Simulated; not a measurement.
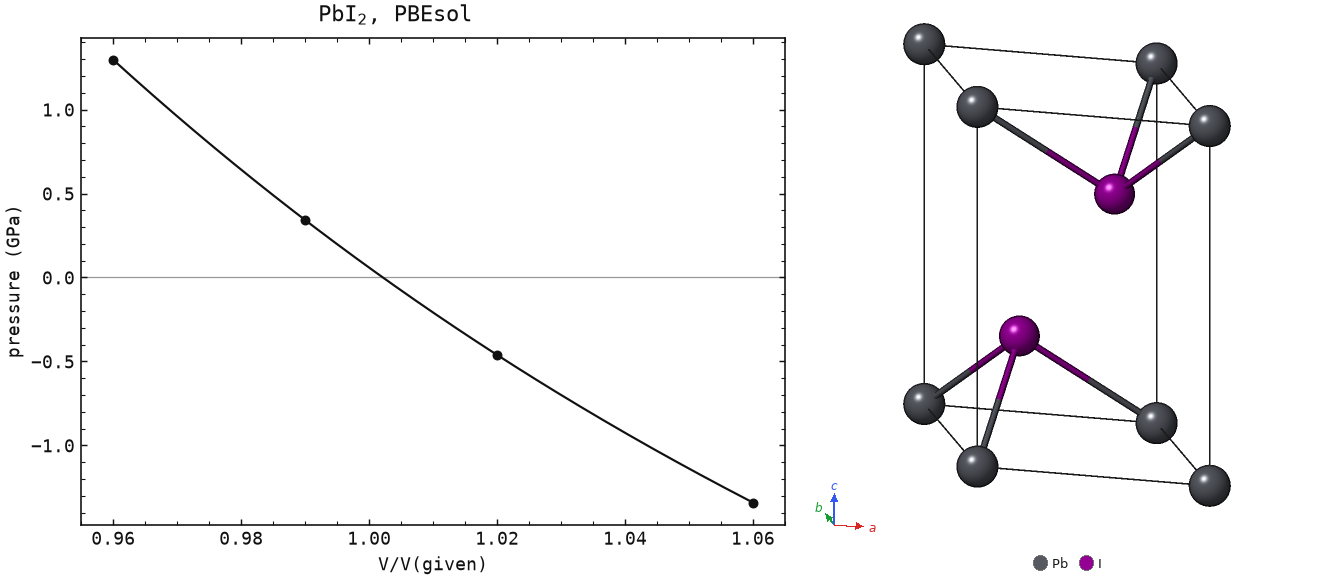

The plot gives the computed pressure against V/V(given) for PbI₂, space group P-3m1 (No. 164). The conventional cell is drawn beside the plot.

The given structure:
```cif
data_structure
_symmetry_space_group_name_H-M 'P 1'
_symmetry_Int_Tables_number 1
_cell_length_a 4.5550
_cell_length_b 4.5550
_cell_length_c 6.9770
_cell_angle_alpha 90.000
_cell_angle_beta 90.000
_cell_angle_gamma 120.000
_cell_volume 125.36
loop_
_atom_site_label
_atom_site_type_symbol
_atom_site_fract_x
_atom_site_fract_y
_atom_site_fract_z
_atom_site_occupancy
Pb1 Pb 0.00000 0.00000 0.00000 1
I1 I 0.33333 0.66667 0.26500 1
I2 I 0.66667 0.33333 0.73500 1
```

How it was computed, with an electronic-structure code: periodic Kohn-Sham DFT of a crystal at fixed atoms, scaled to the stated factor times the given cell; pressure positive in compression. Level: PBEsol, no spin-orbit coupling.

method all-electron PAW; relativity scalar; k mesh 8×8×5; occupations Fermi–Dirac; smearing width 0.02 eV; nucleus Gaussian.

V(given) is 41.79 Å³/atom.

From this curve and the settings, what does the calculation give for the largest field gradient Vzz at the same points?

The largest field gradient Vzz falls from 1.884 1e21 V/m² at V/V(given) 0.96 to 1.600 1e21 V/m² at 1.06.

```csv
V/V(given),largest field gradient Vzz (1e21 V/m²)
0.96,1.884
0.99,1.776
1.02,1.690
1.06,1.600
```

Keep in mind: field gradient without spin-orbit coupling on heavy atoms; no spin-orbit coupling on heavy atoms; the atomic fractions, and in a volume scan the shape, are frozen while scaling, which makes layered, chain and framework solids too stiff.

Timing: 4 timed runs behind this (inputs of 3 atoms) took 4.2 to 4.7 s of wall time each, on one thread of AMD EPYC 9R45 (Zen 5). Launch command: `dft run input.yaml --threads 1 --pin off --max-ram 4096MiB --backend cpu --events-out ev --progress --plain --runs-dir out`. The hosts were shared, so the times are rough. The program was a development build.
